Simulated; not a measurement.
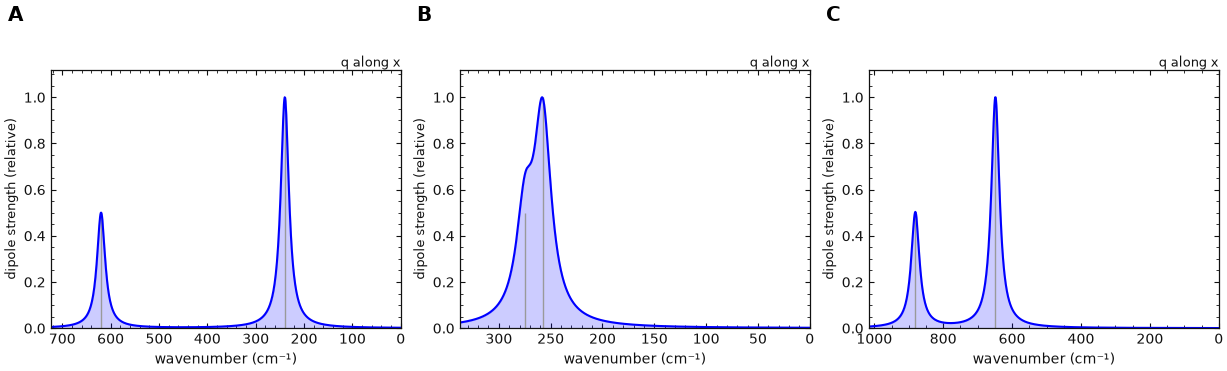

Each panel shows the polar optical modes, transverse and longitudinal, approaching the zone centre along x for one of these solids: AlN, F-43m (No. 216), 10.5 Å³/atom; GaAs, F-43m (No. 216), 23.0 Å³/atom; HfO₂, Fm-3m (No. 225), 10.7 Å³/atom.

Method: optical phonons of an insulator on the approach to the zone centre along x, y and z with the field of polar modes, imaginary frequencies are negative; plane waves with PAW datasets. Level: PBEsol, no spin polarisation.

### Which panel belongs to which solid?

A is HfO₂ (strongest line at 239.8, highest clear line at 619.8 cm⁻¹); B is GaAs (strongest line at 257.7, highest clear line at 274.9 cm⁻¹); C is AlN (strongest line at 648.5, highest clear line at 880.9 cm⁻¹).

For GaAs, limits of the calculation: a crossing between the sampled k points may be missed; response not fully shown to be converged on the k mesh.

Timing: 3 timed runs behind this (PBEsol phonon) took 8.4 s to 3.2 min of wall time each, on one thread of AMD EPYC 9R45 (Zen 5) or Intel Xeon Platinum 8259CL (Skylake/Cascade Lake). The hosts were shared with other jobs. The program was a development build.
